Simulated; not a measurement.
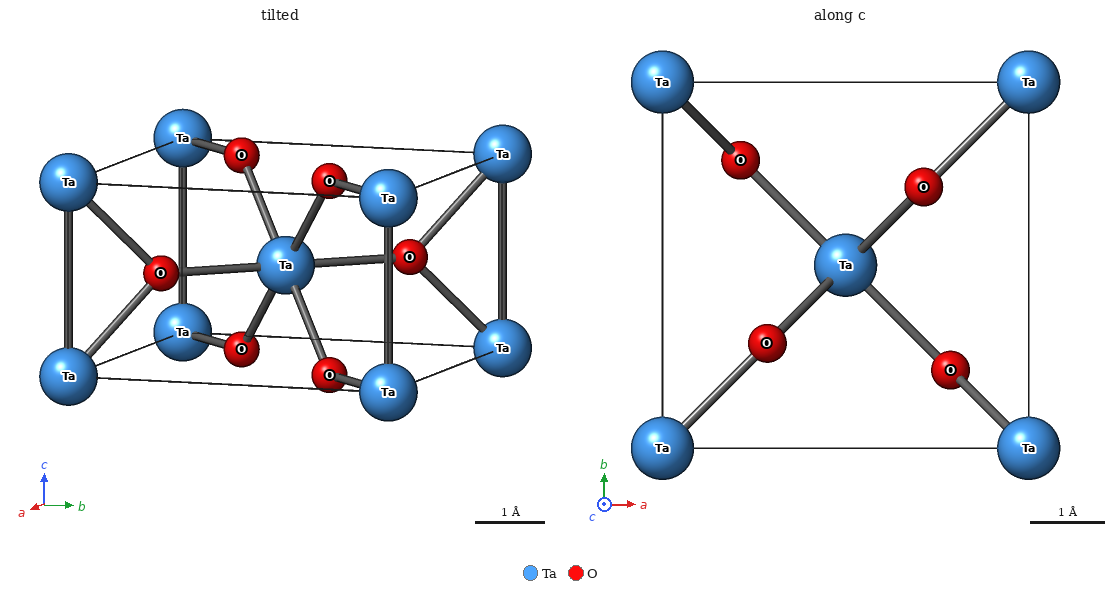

We look at a ball-and-stick model of the crystal slightly off an axis and along the c axis. Lines trace the edges of the conventional unit cell. Cell: a = 4.99 Å, b = 4.99 Å, c = 2.88 Å, α = 90.00°, β = 90.00°, γ = 90.00°.

The structure comes from a structure listed in the Materials Project. Earlier steps of the study may have refined or changed the cell and positions. The program was used for an electronic-structure calculation on it.

Question: In words:

Answer: Composition: TaO2. It is primitive tetragonal, space group P4_2/mnm (No. 136). Among the common structure types it is rutile. Cell content 2 Ta, 4 O; Z = 2. The Ta atoms are each bonded to six O and two Ta (about 2.0 to 2.1 Å to O, 2.9 Å to Ta). The neighbours of O are three Ta at about 2.0 to 2.1 Å. The bonds build a three-dimensional framework.

Setup: DFT r2SCAN, scalar-relativistic, plane waves, PAW; a kinetic-energy cutoff of 500 eV, k-mesh 8×8×14, Gaussian smearing of 0.1 eV, no spin polarisation.

Question: Metal or not?

Answer: No gap: in this calculation bands cross the Fermi level.

Question: What net charge does each kind of atom have (Bader)?

Answer: Ta +2.59 e; O -1.30 e.

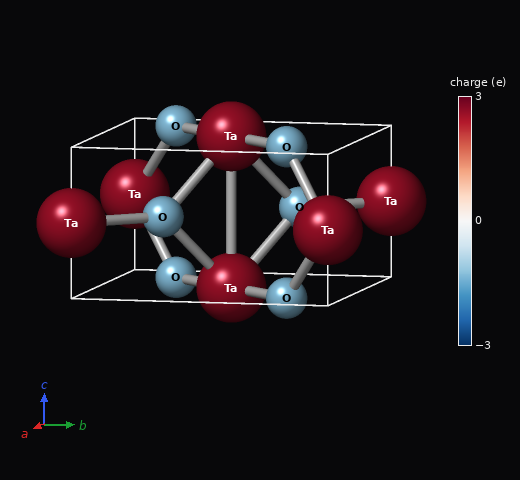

The atoms coloured by those charges. The run's cell of 6 atoms is drawn, so axes and origin can differ from the first picture.

Question: Is this an equilibrium geometry for the method given?

Answer: No. The largest force is 0.09 eV/Å, on O. The pressure is -5.7 GPa, so the cell would contract.

Timing: a run of the r2SCAN single point behind this (6 atoms in its input) took 3.8 min on one thread of Intel Xeon Platinum 8259CL (Skylake/Cascade Lake), with a peak memory of 0.83 GiB. The command was `dft run input.yaml --threads 1 --pin off --max-ram 2560MiB --backend cpu --events-out ev --progress --plain --runs-dir out`. The host was shared, so the time is rough. The program was a development build.
